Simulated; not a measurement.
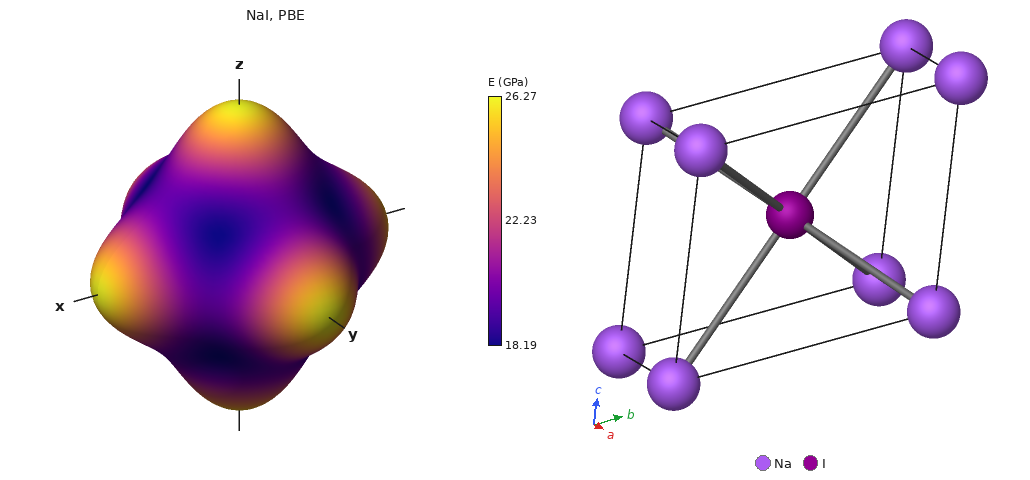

Plotted: Young's modulus as a surface whose radius and colour give its value in each direction for NaI, space group Fm-3m (No. 225). The cell is drawn beside the plot.

Structure:
```xyz
2
Lattice="0.0000 3.2641 3.2641 3.2641 0.0000 3.2641 3.2641 3.2641 0.0000" Properties=species:S:1:pos:R:3 pbc="T T T"
Na    0.0000    0.0000    0.0000
I     3.2641    3.2641    3.2641
```

Computed with an electronic-structure code: elastic stress-strain coefficients at zero temperature from small strains of the given cell, Voigt order xx yy zz yz xz xy, Cartesian axes of the cell vectors; plane waves with PAW datasets, Γ-centred k mesh. Level: PBE, no spin polarisation.

wave cutoff 420 eV; k mesh 6×6×6; occupations fixed; ions relaxed; strain amplitude 0.002.

**How anisotropic is Young's modulus?**

Over all directions E runs from 18.2 to 26.3 GPa, a ratio of 1.44.

**What is E along the Cartesian axes and along their diagonal?**

E is 26.3 GPa along x, y and z alike, and 18.2 GPa along the body diagonal x + y + z.

Timing: the PBE elastic-constant run behind this (2 atoms in its input) took 14 s (wall time) on one thread of Intel Xeon Platinum 8259CL (Skylake/Cascade Lake), with a peak memory of 0.42 GiB. The host was shared, so the time is rough. The program was a development build.
